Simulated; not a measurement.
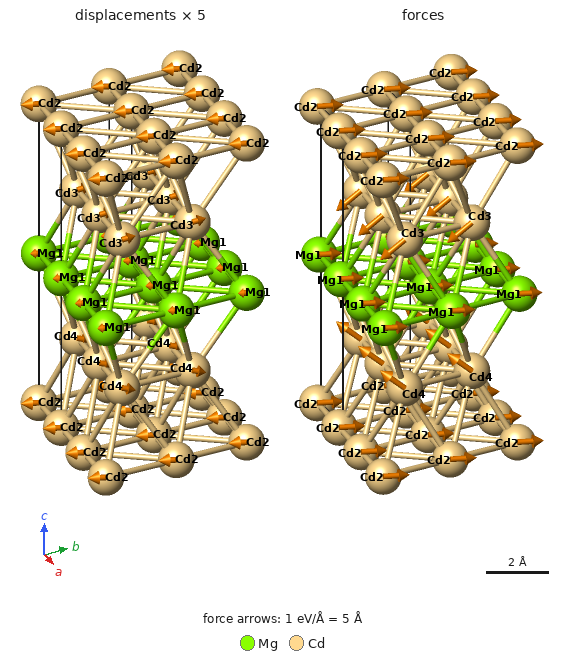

Left: a symmetric starting cell of MgCd3, with orange arrows for the displacements applied to it (without the part that the change of the cell carries along). Right: the displaced structure with the computed forces. Besides, the cell is strained by −0.8 % along c, −1.6 % along a, −4.2 % along [1 2 0] (volume −6.4 %). A ball-and-stick model of the cell of the calculation, repeated 3 × 2 × 1 with one cell outlined, seen slightly off an axis.

Computed with DFT PBEsol, scalar-relativistic, plane waves, PAW. (plane-wave cutoff 420 eV; k-point mesh 15 × 15 × 4; occupations gaussian; smearing width 0.1 eV; no spin polarisation)

### Describe the distortion and the response.

Atoms are displaced by up to 0.12 Å (root mean square over those that move 0.10 Å) relative to the cell: Cd2 0.12 Å along [−1 −2 0], Mg1 0.06 Å along [−1 −2 0]. No relaxation follows. The starting cell wasn't computed here and needn't be at equilibrium, so the pressure needn't be due to the change alone. The pressure is 2.9 GPa (not all of it need come from the change, since the unchanged cell can be under pressure at this level too). The principal stresses (compression positive) are 4.2 GPa along [1 2 0], 3.3 GPa along a, 1.1 GPa along c. The largest forces, 0.21 eV/Å, act on Cd3 and Cd4; on Cd4 it points roughly along [−1 −3 1]. The forces mostly point back along the displacements (cosine −0.93). Some distances before and after: Cd–Cd 3.112 → 2.917 to 3.123 Å, Cd–Mg 3.076 → 2.950 to 3.101 Å, Mg–Mg 3.135 → 3.025 to 3.086 Å, Cd–Cd 3.135 → 3.025 to 3.086 Å. The space group (tolerance 0.01 Å) goes from P-6m2 (No. 187) to Amm2 (No. 38).

The PBEsol single point behind this (4 atoms in its input) took 73 s on one thread (processor not recorded). Launch command: `dft run input.yaml --threads 1 --pin off --max-ram 1331MiB --backend cpu --events-out ev --progress --plain --runs-dir out`. The program was a development build.
